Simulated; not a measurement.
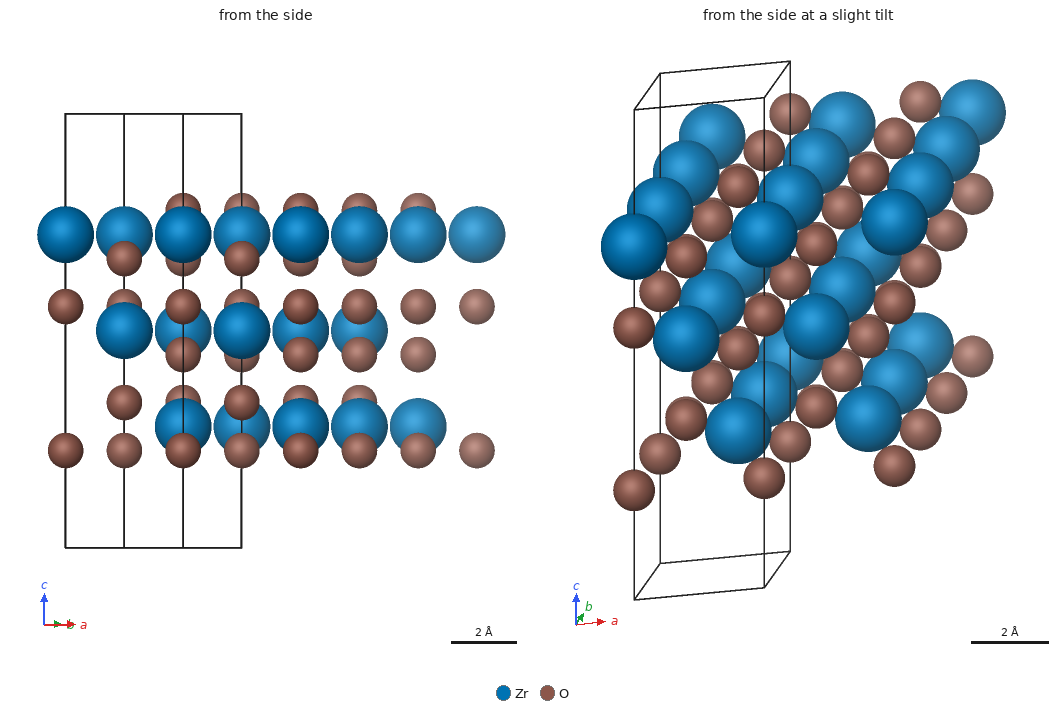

A spheres-only picture of a periodic slab, seen from the side and from the side at a slight tilt. The surface normal points up in side views; the box is the simulation cell. 2×3 cells are drawn in the plane, with atoms at the edges repeated.

The cell holds 3 Zr, 6 O.

Question: What is exposed at the top and at the bottom?

Answer: The top face ends in O, the bottom face in O. The two faces are alike.

Question: What height do the atoms span?

Answer: About 7 Å from the lowest to the highest atom, with about 6 Å of vacuum to the next image.

Question: Write the layer sequence, upper face first.

Answer: Nine planes: O / Zr / O / O / Zr / O / O / Zr / O.

Provenance: a structure as deposited in the Crystallography Open Database. The crystal was then opened or pressed together across a cut. It was the input of a calculation with the program.

At this level of theory the run's own cell isn't at rest (stretched, at -6 GPa and forces up to 0.9 eV/Å), so its distances can differ from those at equilibrium, the more so the softer the solid.

Time and hardware: a run of the PBE single point behind this (9 atoms in its input) took 8.3 s of wall time on 2 threads of Arm Neoverse N1, with a peak memory of 0.46 GiB. The host was shared, so the time is rough. The program was a development build.
